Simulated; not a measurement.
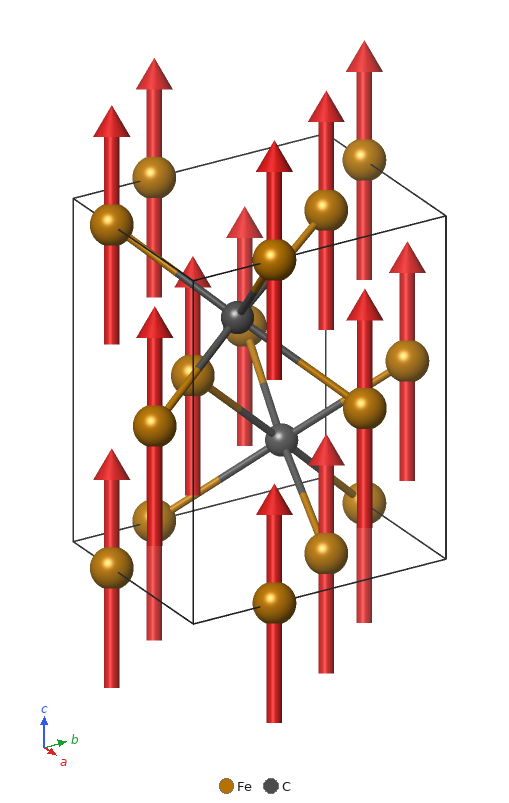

We look at a ball-and-stick model of the crystal slightly off an axis. Atoms at the boundary of the simulation cell (the box) are drawn once for each face, edge or corner they touch. Arrows are the site magnetic moments above 0.25 μB (those induced on non-metal atoms are left out); longer means larger, and red and blue are up and down (without spin-orbit coupling the axis itself is arbitrary).

This is the state reached for Fe3C. Results below were computed with an electronic-structure code, DFT PBE, scalar-relativistic, plane waves, PAW; the settings were a 420 eV plane-wave basis, the zone sampled with 12×12×10 points, Gaussian smearing of 0.1 eV, collinear spins.

### Name the magnetic order and give the moments.

Ferromagnetic (within this cell). Site moments: 6 Fe +1.9 μB. The net spin moment of the whole cell is 11.8 μB, including what lies between the atoms and on sites without an arrow.

It derives from a structure listed in the Materials Project. This is the structure after a relaxation with DFT PBE, scalar-relativistic, plane waves, PAW.

Run time: the PBE cell relaxation behind this (8 atoms in its input) took 25 min (wall time) on one thread of AMD EPYC 7R43 (Zen 3), with a peak memory of 1.2 GiB. Launch command: `dft run input.yaml --threads 1 --pin off --max-ram 2560MiB --backend cpu --events-out ev --progress --plain --runs-dir out`. The host was shared with other jobs. The program was a development build.
